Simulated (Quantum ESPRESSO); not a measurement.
**A series of single points on CoTe$_{2}$**

System: CoTe$_{2}$ (3 atoms in the cell).
Method: Kohn-Sham DFT of a periodic cell, PBE, SSSP 1.3 efficiency PBE, spin-polarised (Quantum ESPRESSO 7.5).

The 7 runs differ only in the geometry, by an even scaling of the cell at fixed fractional positions. The structure derives from a Materials Project entry.

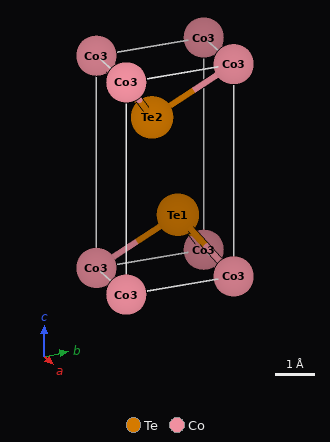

Figure 1. The structure of run 4 (ball-and-stick view of the cell of the calculation, seen slightly off an axis; atoms are numbered from 1 in the order of the input).

**Input of run 4**
```
&CONTROL
  calculation = 'scf'
  prefix = 'pwscf'
  outdir = './tmp'
  pseudo_dir = './pseudo'
  tprnfor = .true.
  tstress = .true.
  disk_io = 'nowf'
/
&SYSTEM
  ibrav = 0
  nat = 3
  ntyp = 2
  ecutwfc = 55
  ecutrho = 440
  nbnd = 25
  occupations = 'smearing'
  smearing = 'fd'
  degauss = 0.00367493
  nspin = 2
  starting_magnetization(1) = 0
  starting_magnetization(2) = 0.1176
/
&ELECTRONS
  conv_thr = 6d-10
  electron_maxstep = 120
  mixing_beta = 0.3
/
ATOMIC_SPECIES
Te   127.6000 Te_pbe_v1.uspp.F.UPF
Co    58.9332 Co_pbe_v1.2.uspp.F.UPF
CELL_PARAMETERS angstrom
   3.7573615681    0.0000000000    0.0000000000
  -1.8786807840    3.2539705691    0.0000000000
   0.0000000000    0.0000000000    5.6277571790
ATOMIC_POSITIONS crystal
Te     0.3333333333    0.6666666667    0.2353795700
Te     0.6666666667    0.3333333333    0.7646204300
Co     0.0000000000    0.0000000000    0.0000000000
K_POINTS automatic
8 8 5 0 0 0
```

Command:
```bash
OMP_NUM_THREADS=1 mpirun -n 2 pw.x -nk 2 -in pw.in > pw.out
```

Lattice vectors (Å) and fractional positions of run 4:
```
   3.757362    0.000000    0.000000
  -1.878681    3.253971    0.000000
   0.000000    0.000000    5.627757
Te  0.333333  0.666667  0.235380
Te  0.666667  0.333333  0.764620
Co  0.000000  0.000000  0.000000
```

Run 3 differs from it as follows:
```diff
-   3.7573615681    0.0000000000    0.0000000000
-  -1.8786807840    3.2539705691    0.0000000000
-   0.0000000000    0.0000000000    5.6277571790
+   3.7321436165    0.0000000000    0.0000000000
+  -1.8660718082    3.2321311824    0.0000000000
+   0.0000000000    0.0000000000    5.5899858585
```

**Results, with one run withheld**

```tsv
run	volume per atom (Å³)	free energy per atom, from the lowest run given (meV)	pressure (GPa)
1	21.559	52.84	9.13
2	22.018	30.22	6.65
3	22.477	?	?
4	22.936	4.50	2.44
5	23.394	0.00	0.66
6	23.853	0.29	−0.89
7	24.312	4.84	−2.32
```

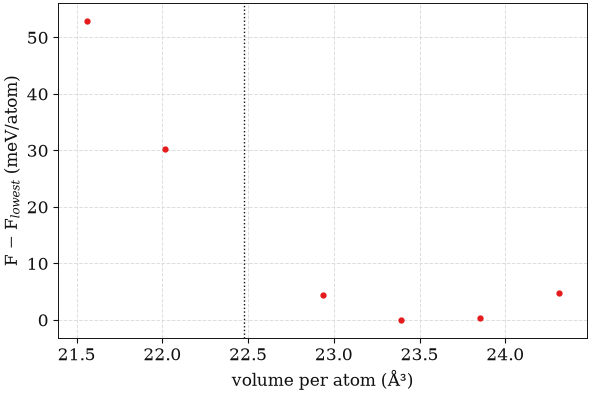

Figure 2. Free energy per atom of the runs given; the dotted line marks run 3.

What should run 3 give?

A cubic polynomial in V^(−2/3) (the Birch–Murnaghan form), fitted to the 6 runs given, misses them by at most 0.01 meV per atom. With x = V^(−2/3) − 0.12373 Å⁻², it reads F = 3.8889 + 4005.6 x + 9.361e+05 x² + 3.2122e+06 x³ (meV per atom). At run 3 it gives 14.35 meV per atom, and the run itself gives 14.35. The slope of the fit gives a pressure −dF/dV of 4.45 GPa there, and the run prints 4.43 GPa. The fit has its minimum at 23.593 Å³ per atom, where V d²F/dV² gives 81.6 GPa. Cell shape and fractional positions are held, so this is the stiffness under even scaling; the relaxed bulk modulus wasn't computed and can be far lower in a crystal of layers, chains or molecules like this one.

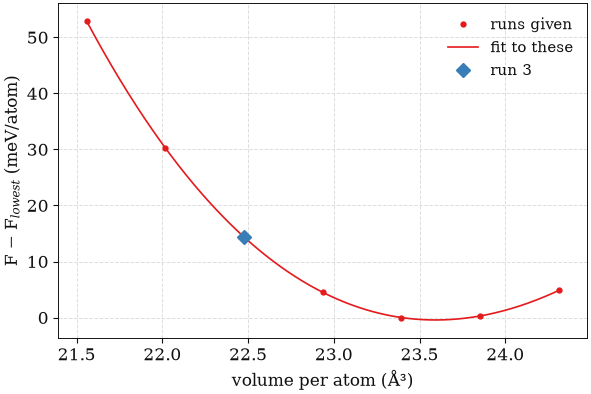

Figure 3. The fit and the withheld run.

**Some lines of the output (run 3)**
```
[...]
     total energy              =    -351.51289558 Ry
     total energy              =    -351.51663833 Ry
     total energy              =    -351.51702526 Ry
     total energy              =    -351.51698669 Ry
     total energy              =    -351.51697320 Ry
     total energy              =    -351.51698780 Ry
     total energy              =    -351.51699244 Ry
     total energy              =    -351.51699251 Ry
     total energy              =    -351.51699281 Ry
     the Fermi energy is     9.5474 ev
!    total energy              =    -351.51699281 Ry
     The total energy is F=E-TS. E is the sum of the following terms:
     Computing stress (Cartesian axis) and pressure
          total   stress  (Ry/bohr**3)                   (kbar)     P=       44.25
```

Run times: 7 timed runs behind this (PBE single point; inputs of 3 atoms) took 95 s to 1.9 min of wall time each (median 1.8 min), on 2 MPI ranks of Arm Neoverse V1. The hosts were shared, so the times are rough.
